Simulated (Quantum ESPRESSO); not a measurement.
## Run report: AlN, band-structure run (part 2 of 2)

AlN (F-43m, 2 atoms in the cell); Kohn-Sham DFT of a periodic cell, PBE, PseudoDojo 0.4.1 SR PBE standard, no spin polarisation (Quantum ESPRESSO 7.5); cutoff 1142.88 eV, 10×10×10 k-mesh, fermi-dirac of 0.05 eV. The structure derives from a Materials Project entry.

Geometry of the input (Å; fractional positions):
```
0.0000  2.1840  2.1840
2.1840  0.0000  2.1840
2.1840  2.1840  0.0000
Al 0.0000  0.0000  0.0000
N  0.2500  0.2500  0.2500
```

### The program's output, continued
```
     iteration # 11     ecut=    84.00 Ry     beta= 0.50
     Davidson diagonalization with overlap
     ethr =  2.26E-11,  avg # of iterations =  2.3

     total energy              =     -25.58525106 Ry
     estimated scf accuracy    <       0.00000001 Ry

     iteration # 12     ecut=    84.00 Ry     beta= 0.50
     Davidson diagonalization with overlap
     ethr =  2.26E-11,  avg # of iterations =  2.0

     End of self-consistent calculation

          k = 0.0000 0.0000 0.0000 (  1837 PWs)   bands (ev):

    -8.0102   6.9569   6.9569   6.9569  11.1490  19.5458  19.5458  19.5458
    24.7017

          k = 0.0707 0.0707-0.0707 (  1841 PWs)   bands (ev):

    -7.8638   6.1468   6.9052   6.9052  11.8078  19.1528  19.6767  19.6767
    23.4309

          k = 0.1414 0.1414-0.1414 (  1841 PWs)   bands (ev):

    -7.4472   4.5433   6.7764   6.7764  12.9316  18.3408  19.6023  19.6023
    22.8982

          k = 0.2121 0.2121-0.2121 (  1841 PWs)   bands (ev):

    -6.8417   2.8973   6.6287   6.6287  13.7798  17.5666  18.9431  18.9431
    23.9460

          k = 0.2828 0.2828-0.2828 (  1832 PWs)   bands (ev):

    -6.2355   1.6115   6.5174   6.5174  14.2188  17.0123  18.3466  18.3466
    24.6111

          k =-0.3536-0.3536 0.3536 (  1850 PWs)   bands (ev):

    -5.9599   1.1012   6.4766   6.4766  14.3490  16.8019  18.1282  18.1282
    24.9253

          k = 0.1414-0.0000 0.0000 (  1840 PWs)   bands (ev):

    -7.8152   6.1647   6.7511   6.7511  12.0037  18.9258  19.8212  19.8212
    21.6562

          k = 0.2121 0.0707-0.0707 (  1834 PWs)   bands (ev):

    -7.4889   4.9787   6.5463   6.6479  12.8816  18.3316  19.3829  19.9957
    21.0691

          k = 0.2828 0.1414-0.1414 (  1834 PWs)   bands (ev):

    -6.9439   3.4418   6.3739   6.4701  13.7256  17.4919  18.6625  19.6406
    22.0724

          k = 0.3536 0.2121-0.2121 (  1838 PWs)   bands (ev):

    -6.3252   2.0816   6.2283   6.2932  14.2894  16.5166  18.6832  19.0052
    23.4182

          k =-0.2828-0.4243 0.4243 (  1837 PWs)   bands (ev):

    -5.9148   1.3131   6.0171   6.3266  14.6992  15.8585  18.5561  18.8067
    24.8198

          k =-0.2121-0.3536 0.3536 (  1825 PWs)   bands (ev):

    -6.0075   1.4798   5.9101   6.4616  14.7679  15.9304  18.4845  18.8315
    25.2910

          k =-0.1414-0.2828 0.2828 (  1842 PWs)   bands (ev):

    -6.5274   2.4908   5.9504   6.6548  14.3452  16.8027  18.7650  18.8462
    23.3128

          k =-0.0707-0.2121 0.2121 (  1836 PWs)   bands (ev):

    -7.1451   3.9260   6.1526   6.8389  13.5933  17.9445  18.8605  19.5550
    21.8219

          k = 0.0000-0.1414 0.1414 (  1847 PWs)   bands (ev):

    -7.6272   5.3194   6.5165   6.9387  12.5773  18.7231  19.4853  19.8549
    21.8408

          k = 0.2828-0.0000 0.0000 (  1840 PWs)   bands (ev):

    -7.2624   4.7591   6.2570   6.2570  13.0685  17.7722  18.8855  20.5321
    20.5321

          k = 0.3536 0.0707-0.0707 (  1829 PWs)   bands (ev):

    -6.8096   3.7722   5.9757   6.0220  13.1935  17.4040  18.1865  20.6600
    21.3103

          k = 0.4243 0.1414-0.1414 (  1833 PWs)   bands (ev):

    -6.2429   2.6579   5.5346   5.9156  13.3306  16.9969  18.3861  20.2303
    22.2393

          k =-0.2121-0.4950 0.4950 (  1819 PWs)   bands (ev):

    -5.7836   1.8716   5.0562   5.9664  13.6293  16.5224  19.0616  19.6837
    23.1702

          k =-0.1414-0.4243 0.4243 (  1832 PWs)   bands (ev):

    -5.7122   1.7668   4.7456   6.1596  14.2018  16.1456  19.2099  19.3326
    24.4704

          k =-0.0707-0.3536 0.3536 (  1825 PWs)   bands (ev):

    -6.0813   2.3557   4.7646   6.4377  14.8450  16.0275  18.7417  19.2841
    23.3894

          k = 0.0000-0.2828 0.2828 (  1849 PWs)   bands (ev):

    -6.6429   3.2008   5.2677   6.7025  14.5084  16.9282  18.3701  19.4744
    21.9773

          k = 0.4243 0.0000-0.0000 (  1832 PWs)   bands (ev):

    -6.4658   3.4466   5.7165   5.7165  12.2904  16.6947  18.8284  21.4499
    21.4499

          k = 0.4950 0.0707-0.0707 (  1816 PWs)   bands (ev):

    -6.0026   2.8123   5.2547   5.5526  11.8781  16.5257  19.1917  21.5344
    22.0348

          k =-0.1414-0.5657 0.5657 (  1823 PWs)   bands (ev):

    -5.5911   2.3916   4.4067   5.5720  12.1100  16.8833  19.4155  21.0985
    22.3485

          k =-0.0707-0.4950 0.4950 (  1825 PWs)   bands (ev):

    -5.4455   2.4107   3.6369   5.7697  12.7740  17.1014  19.5900  20.5175
    22.6998

          k =-0.0000-0.4243 0.4243 (  1820 PWs)   bands (ev):

    -5.6529   2.4708   3.7165   6.0935  13.7745  16.7662  19.1157  19.9130
    24.1630

          k = 0.5657-0.0000 0.0000 (  1808 PWs)   bands (ev):

    -5.6786   2.4560   5.3228   5.3228  10.8624  15.8862  20.1930  22.2902
    22.2902

          k =-0.0707-0.6364 0.6364 (  1812 PWs)   bands (ev):

    -5.4049   2.2467   4.7773   5.2845  10.8496  16.0257  20.4848  22.2349
    22.3995

          k = 0.0000-0.5657 0.5657 (  1816 PWs)   bands (ev):

    -5.3167   2.4875   3.7637   5.4464  11.6187  16.7650  20.2820  21.5776
    22.0859

          k =-0.7071 0.0000 0.0000 (  1772 PWs)   bands (ev):

    -5.3250   2.0589   5.1810   5.1810  10.2813  15.6081  20.8750  22.6528
    22.6528

          k = 0.2828 0.1414 0.0000 (  1832 PWs)   bands (ev):

    -7.0975   4.1264   5.9587   6.5956  13.5312  17.8912  18.3366  20.2017
    21.1292

          k = 0.3536 0.2121-0.0707 (  1838 PWs)   bands (ev):

    -6.5363   2.9902   5.4941   6.4141  14.0916  16.9655  18.2635  19.7740
    22.1355

          k =-0.2828-0.4243 0.5657 (  1820 PWs)   bands (ev):

    -5.9873   1.9801   5.2723   6.1855  14.4106  16.1085  18.8175  19.3395
    23.5206

          k =-0.2121-0.3536 0.4950 (  1824 PWs)   bands (ev):

    -5.7437   1.5645   5.2151   6.0811  14.5438  15.7513  19.0749  19.2270
    24.5883

          k = 0.4243 0.1414-0.0000 (  1824 PWs)   bands (ev):

    -6.3452   3.1339   5.3550   5.8784  12.9332  17.2055  18.1263  20.8745
    21.8235

          k =-0.2121-0.4950 0.6364 (  1823 PWs)   bands (ev):

    -5.8460   2.5024   4.7723   5.6162  13.0074  17.1890  18.3573  20.5643
    22.6532

          k =-0.1414-0.4243 0.5657 (  1820 PWs)   bands (ev):

    -5.5406   2.1587   4.2777   5.5717  13.3337  16.9098  19.0544  20.1498
    23.3370

          k =-0.0707-0.3536 0.4950 (  1830 PWs)   bands (ev):

    -5.6212   2.2732   4.1063   5.7906  13.8118  16.6998  18.9304  19.9607
    23.8952

          k = 0.0000-0.2828 0.4243 (  1832 PWs)   bands (ev):

    -6.0303   2.6223   4.5421   6.1385  14.1991  16.6968  18.2861  19.9171
    22.8557

          k =-0.1414-0.5657 0.7071 (  1825 PWs)   bands (ev):

    -5.6215   2.4965   4.9188   5.1428  11.6424  16.5329  19.5530  21.4671
    22.6108

          k =-0.0707-0.4950 0.6364 (  1821 PWs)   bands (ev):

    -5.3678   2.5328   4.0094   5.0794  12.1177  17.0925  19.5990  20.7269
    23.0073

          k =-0.0000-0.4243 0.5657 (  1821 PWs)   bands (ev):

    -5.3718   2.8852   3.2082   5.3540  12.9056  17.3494  19.4633  20.1307
    23.3057

          k =-0.7071 0.1414 0.0000 (  1804 PWs)   bands (ev):

    -5.3056   2.2771   4.7638   4.8106  11.1330  16.2966  20.5405  21.3933
    22.9607

          k =-0.1414-0.4243 0.7071 (  1824 PWs)   bands (ev):

    -5.4903   2.6088   4.0307   5.0751  13.0855  17.7313  18.2182  20.3841
    23.5312

          k =-0.0707-0.3536 0.6364 (  1820 PWs)   bands (ev):

    -5.3443   2.7961   3.6270   4.8084  13.1588  17.7088  18.8900  19.8169
    23.9561

          k =-0.7071 0.2828 0.0000 (  1816 PWs)   bands (ev):

    -5.2738   2.8867   3.8625   4.3314  12.6811  17.8419  19.3356  19.5765
    23.8369

     the Fermi energy is     8.6404 ev

!    total energy              =     -25.58525106 Ry
     estimated scf accuracy    <          3.7E-10 Ry
     smearing contrib. (-TS)   =      -0.00000000 Ry
     internal energy E=F+TS    =     -25.58525106 Ry

     The total energy is F=E-TS. E is the sum of the following terms:
     one-electron contribution =      -0.92939933 Ry
     hartree contribution      =       5.64201015 Ry
     xc contribution           =      -8.49790267 Ry
     ewald contribution        =     -21.79995921 Ry

     convergence has been achieved in  12 iterations

     Forces acting on atoms (cartesian axes, Ry/au):

     atom    1 type  1   force =    -0.00000000    0.00000000   -0.00000000
     atom    2 type  2   force =    -0.00000000   -0.00000000    0.00000000

     Total force =     0.000000     Total SCF correction =     0.000000

     Computing stress (Cartesian axis) and pressure

          total   stress  (Ry/bohr**3)                   (kbar)     P=       44.80
   0.00030455  -0.00000000  -0.00000000           44.80       -0.00       -0.00
  -0.00000000   0.00030455   0.00000000           -0.00       44.80        0.00
   0.00000000  -0.00000000   0.00030455            0.00       -0.00       44.80

=------------------------------------------------------------------------------=
   JOB DONE.
=------------------------------------------------------------------------------=
```

### File pp_density.out
```
This program is part of the open-source Quantum ESPRESSO suite
     for quantum simulation of materials; please cite
         "P. Giannozzi et al., J. Phys.:Condens. Matter 21 395502 (2009);
         "P. Giannozzi et al., J. Phys.:Condens. Matter 29 465901 (2017);
         "P. Giannozzi et al., J. Chem. Phys. 152 154105 (2020);
          URL
     in publications or presentations arising from this work. More details at

     ./tmp/pwscf.save/

     IMPORTANT: XC functional enforced from input :
     Exchange-correlation= PBE
                           (   1   4   3   4   0   0   0)
     Any further DFT definition will be discarded
     Please, verify this is what you really want

     G-vector sticks info
     --------------------
     sticks:   dense  smooth     PW     G-vecs:    dense   smooth      PW
     Sum         793     793    241                14553    14553    2445

     Using Slab Decomposition

     Calling punch_plot, plot_num =   0
     Writing data to file  density.dat
     Reading data from file  density.dat

     Writing data to be plotted to file density.cube
     Plot Type: 3D                     Output format: Gaussian cube

=------------------------------------------------------------------------------=
   JOB DONE.
=------------------------------------------------------------------------------=
```

### File pp_potential.out
```
This program is part of the open-source Quantum ESPRESSO suite
     for quantum simulation of materials; please cite
         "P. Giannozzi et al., J. Phys.:Condens. Matter 21 395502 (2009);
         "P. Giannozzi et al., J. Phys.:Condens. Matter 29 465901 (2017);
         "P. Giannozzi et al., J. Chem. Phys. 152 154105 (2020);
          URL
     in publications or presentations arising from this work. More details at

     ./tmp/pwscf.save/

     IMPORTANT: XC functional enforced from input :
     Exchange-correlation= PBE
                           (   1   4   3   4   0   0   0)
     Any further DFT definition will be discarded
     Please, verify this is what you really want

     G-vector sticks info
     --------------------
     sticks:   dense  smooth     PW     G-vecs:    dense   smooth      PW
     Sum         793     793    241                14553    14553    2445

     Using Slab Decomposition

     Calling punch_plot, plot_num =  11
     Writing data to file  potential.dat
     Reading data from file  potential.dat

     Writing data to be plotted to file potential.cube
     Plot Type: 3D                     Output format: Gaussian cube

=------------------------------------------------------------------------------=
   JOB DONE.
=------------------------------------------------------------------------------=
```

### File pp_elf.out
```
This program is part of the open-source Quantum ESPRESSO suite
     for quantum simulation of materials; please cite
         "P. Giannozzi et al., J. Phys.:Condens. Matter 21 395502 (2009);
         "P. Giannozzi et al., J. Phys.:Condens. Matter 29 465901 (2017);
         "P. Giannozzi et al., J. Chem. Phys. 152 154105 (2020);
          URL
     in publications or presentations arising from this work. More details at

     ./tmp/pwscf.save/

     IMPORTANT: XC functional enforced from input :
     Exchange-correlation= PBE
                           (   1   4   3   4   0   0   0)
     Any further DFT definition will be discarded
     Please, verify this is what you really want

     G-vector sticks info
     --------------------
     sticks:   dense  smooth     PW     G-vecs:    dense   smooth      PW
     Sum         793     793    241                14553    14553    2445

     Using Slab Decomposition

     Calling punch_plot, plot_num =   8
     Message from routine do_elf_kin:
     elf/kin + US not fully implemented
     Writing data to file  elf.dat
     Reading data from file  elf.dat

     Writing data to be plotted to file elf.cube
     Plot Type: 3D                     Output format: Gaussian cube

=------------------------------------------------------------------------------=
   JOB DONE.
=------------------------------------------------------------------------------=
```

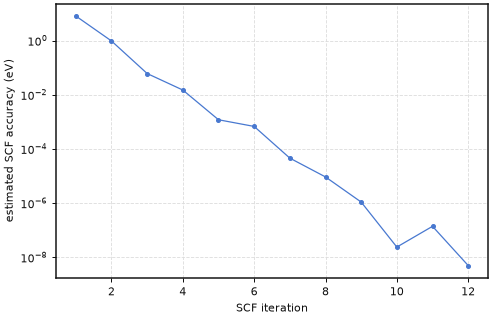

Figure 1. Convergence of the self-consistent field: estimated SCF accuracy against the iteration. The field takes 12 iterations in all.

Timing: the PBE band structure behind this (2 atoms in its input) took 19 s of wall time on one thread of Intel Xeon Platinum 8488C (Sapphire Rapids). The host was shared with other jobs, which can slow a run.
